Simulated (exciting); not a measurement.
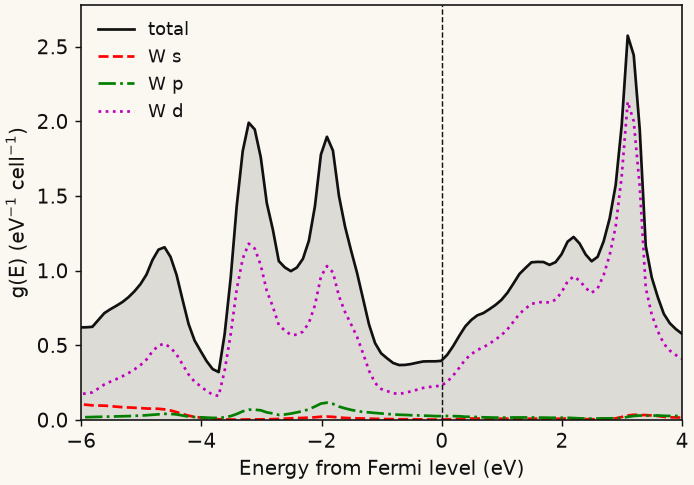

Describe the figure.

Density of states of bcc W, space group Im-3m, 1 atom in the primitive cell (cubic a = 3.165 Å). Level of theory: LDA, all-electron LAPW+lo, shipped species files, valence relativity iora*, no spin polarisation, no spin-orbit coupling, 12×12×12 k mesh, Fermi-Dirac smearing of 0.05 eV; code exciting. Energies are counted from the Fermi level. The partial curves are projected inside the muffin-tin spheres; the rest of the total lies in parts that aren't drawn and between the spheres.

It is a metal. The density of states at the Fermi level is about 0.42 per eV and cell (mean within 0.25 eV). By projected weight, the states within 0.3 eV of the Fermi level are W d (88 %). The tallest peak in the window is at 3.1 eV; by projected weight it is W d almost alone (inside the spheres).

Spin-orbit coupling is left out, which matters for W.

Time and hardware: the LDA band structure behind this took 62 s (wall time) on one thread of Arm Neoverse V1. The command was `OMP_NUM_THREADS=1 exciting_smp`. The host was shared, so the time is rough.
